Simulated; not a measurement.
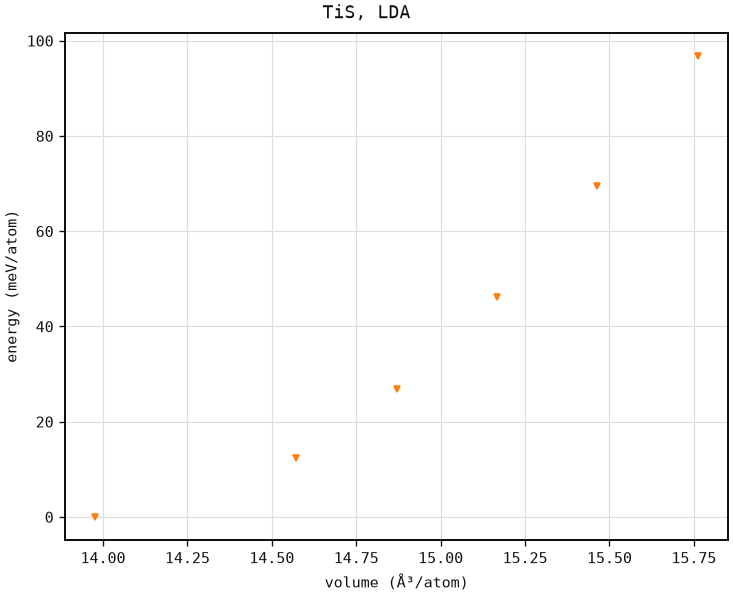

The plot gives the computed energy against volume for TiS, space group P-6m2 (No. 187).

Cell as given: a = 3.267 Å, b = 3.267 Å, c = 3.217 Å, α = 90.00°, β = 90.00°, γ = 120.00°; 2 atoms.

Calculation: all-electron LAPW DFT, no spin polarisation; energies at scaled volumes of the given cell, shape and fractions fixed, counted from the fit's minimum, third-order Birch-Murnaghan fit. Level: LDA.

- k mesh: 9×9×8
- occupations: Fermi–Dirac
- smearing width: 0.05 eV
- potentials: all electron LAPW, scalar relativistic
- program settings: basis error eV/atom 0.001

The point at volume 14.28 Å³/atom is left out of the plot. What does the calculation give there?

```tsv
volume (Å³/atom)	energy (meV/atom)
14.28	3.17
```

Note: the fit and the printed pressures may not fully agree, or the minimum may lie near the end of the range; the atomic fractions, and in a volume scan the shape, are frozen while scaling, which makes layered, chain and framework solids too stiff.

Time and hardware: the LDA equation of state behind this (2 atoms in its input) took 1.7 min of wall time on one thread of Arm Neoverse V1. The host was shared with other jobs. The program was a development build.
